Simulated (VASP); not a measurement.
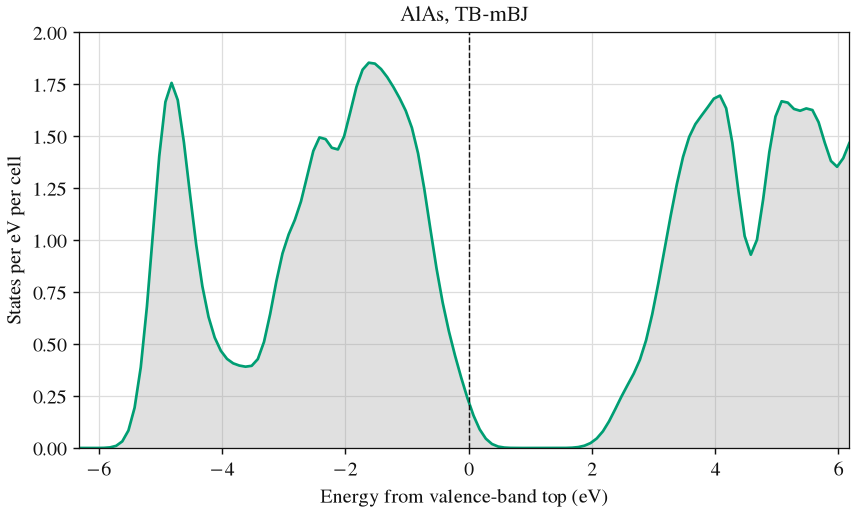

Density of states. Energies are counted from the top of the valence band. The DOS curve is built from the levels of the k mesh with Gaussians 0.55 eV wide, which also blur the band edges; ripples of that width can come from the mesh.

System: zincblende AlAs, space group F-43m, 2 atoms in the primitive cell.

```
Al As
1.0
     0.00000    2.84088    2.84088
     2.84088    0.00000    2.84088
     2.84088    2.84088    0.00000
Al As
1 1
Direct
  0.00000 0.00000 0.00000
  0.25000 0.25000 0.25000
```

VASP 6.6.1; TB-mBJ, VASP PAW PBE potentials, release 64 (Al, As), no spin polarisation, no spin-orbit coupling, 8×8×8 k mesh, 520 eV cutoff.

Is there a gap at the Fermi level, and how wide?

Answer. There is a gap; over the k points computed it is 2.18 eV (indirect; the smallest direct gap on the k mesh is 2.87 eV).

The PAW data sets were made with another functional. Spin-orbit coupling is left out, which matters for As. This is a model potential built to give gaps, with no total energy. The cell was derived from a database entry in an earlier step, so it needn't be the measured one.

Cost: the TB-mBJ band structure behind this (2 atoms in its input) needed 84 s of wall time on one MPI rank of AMD EPYC 9R45 (Zen 5). Launch command: `mpirun -np 1 vasp_std > vasp.out`. The host was shared, so the time is rough.
